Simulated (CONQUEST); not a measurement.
# TiC: 7 runs along one coordinate

System: TiC (4 atoms in the cell).
Method: Kohn-Sham DFT of a periodic cell, PBEsol, PseudoDojo NC PBEsol, no spin polarisation (CONQUEST 1.3).

The 7 runs differ only in the geometry, by an even scaling of the cell at fixed fractional positions. The structure derives from a Materials Project entry.

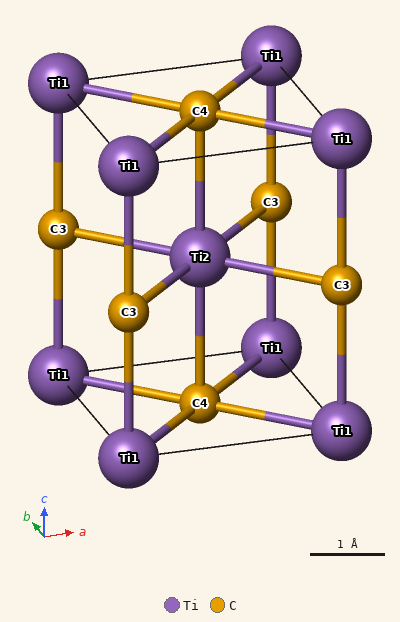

Figure 1. The structure of run 4 (ball-and-stick view of the cell of the calculation, seen at an oblique angle; atoms are numbered from 1 in the order of the input). An atom can appear more than once, as a periodic image.

**Input of run 4**
```
IO.Title TiC
IO.Coordinates coords.dat
IO.FractionalAtomicCoords T
IO.Iprint 2
IO.Iprint_init 1
General.NumberOfSpecies 2
General.PseudopotentialType hamann
AtomMove.TypeOfRun static
AtomMove.FullStress T
Grid.PointsAlongX 32
Grid.PointsAlongY 32
Grid.PointsAlongZ 48
DM.SolutionMethod diagon
Diag.MPMesh T
Diag.GammaCentred T
Diag.MPMeshX 9
Diag.MPMeshY 9
Diag.MPMeshZ 6
Diag.kT 0.00183747
minE.SCTolerance 1e-6
SC.MaxIters 100
IO.AtomChargeOutput T
%block ChemicalSpeciesLabel
1 47.880 Ti
2 12.010 C
%endblock
```

Command:
```bash
OMP_NUM_THREADS=1 Conquest
```

Lattice vectors (Å) and fractional positions of run 4:
```
   3.062789    0.000000    0.000000
   0.000000    3.062789    0.000000
   0.000000    0.000000    4.331438
Ti  0.000000  0.000000  0.000000
Ti  0.500000  0.500000  0.500000
C   0.000000  0.000000  0.500000
C   0.500000  0.500000  0.000000
```

Run 5 has the same physical settings and fractional positions; its lattice vectors (Å) are:
```
   3.083073    0.000000    0.000000
   0.000000    3.083073    0.000000
   0.000000    0.000000    4.360124
```

**Results, with one run withheld**

```csv
run,volume per atom (Å³),"free energy per atom, from the lowest run given (meV)",pressure (GPa)
1,9.548,16.13,12.54
2,9.752,4.33,6.50
3,9.955,0.00,0.34
4,10.158,2.98,−4.88
5,10.361,?,?
6,10.564,26.48,−14.04
7,10.767,46.54,−17.41
```

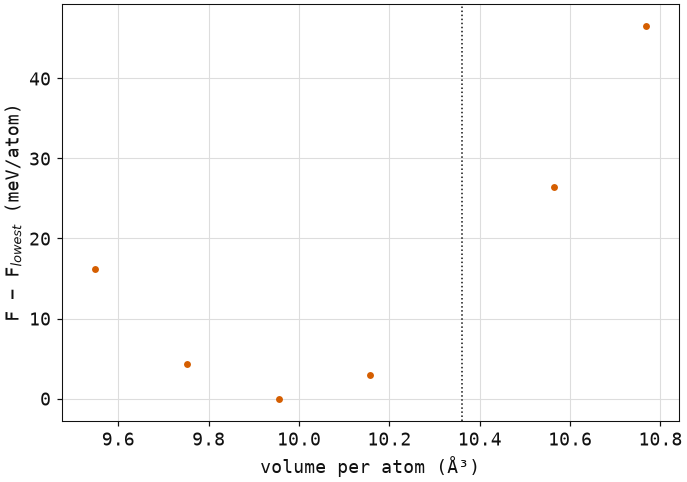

Figure 2. Free energy per atom of the runs given; the dotted line marks run 5.

Fit the runs given and predict run 5.

A cubic polynomial in V^(−2/3) (the Birch–Murnaghan form), fitted to the 6 runs given, misses them by at most 0.14 meV per atom. With x = V^(−2/3) − 0.21389 Å⁻², it reads F = 1.5902 − 1545.7 x + 4.0049e+05 x² − 3.9279e+05 x³ (meV per atom). At run 5 it gives 11.84 meV per atom, and the run itself gives 11.68. The slope of the fit gives a pressure −dF/dV of −9.43 GPa there, and the run prints −8.96 GPa. The two needn't agree exactly: the fit is approximate, and the printed stress carries an error of its own. The fit has its minimum at 9.973 Å³ per atom, where V d²F/dV² gives 265 GPa: the bulk modulus at this level, since symmetry fixes the shape and the positions.

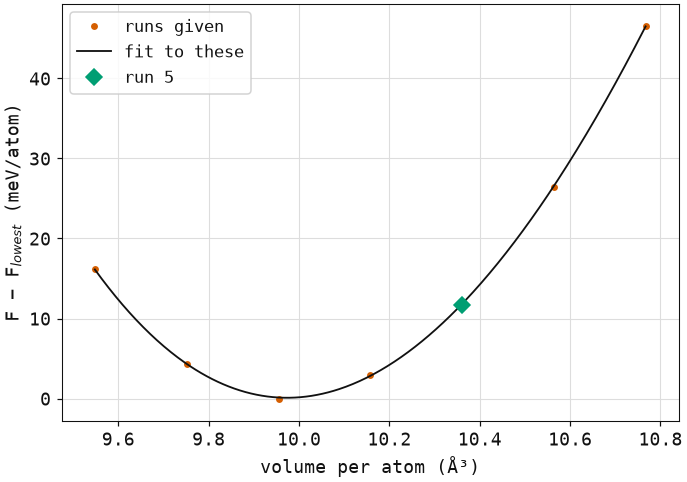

Figure 3. The fit and the withheld run.

**Some lines of the output (run 5)**
```
[...]
          DFT Total Energy                 :      -130.722126875300148 Ha
          Free Energy (E-TS)               :      -130.724327099771529 Ha
          DFT Total Energy                 :      -130.723907668725985 Ha
          Free Energy (E-TS)               :      -130.724250696776892 Ha
          DFT Total Energy                 :      -130.723840235157070 Ha
          Free Energy (E-TS)               :      -130.724154050378075 Ha
          DFT Total Energy                 :      -130.723994642154537 Ha
          Free Energy (E-TS)               :      -130.724153275171318 Ha
          DFT Total Energy                 :      -130.723997137240616 Ha
          Free Energy (E-TS)               :      -130.724153271819347 Ha
          DFT Total Energy                 :      -130.723997554892321 Ha
      | Free Energy as E-TS      =      -130.724153271819347 Ha
      |* DFT total energy        =      -130.723997554892321 Ha
    force: Average pressure:     -8.96327341 GPa
```

Notes: With a small basis of atomic orbitals these values can differ much from converged plane-wave results.

Time and hardware: 7 timed runs behind this (PBEsol equation of state) took 2.3 to 2.9 min of wall time each (median 2.7 min), on one thread of Intel Xeon 6975P-C (Granite Rapids). The hosts were shared with other jobs, which can slow a run.
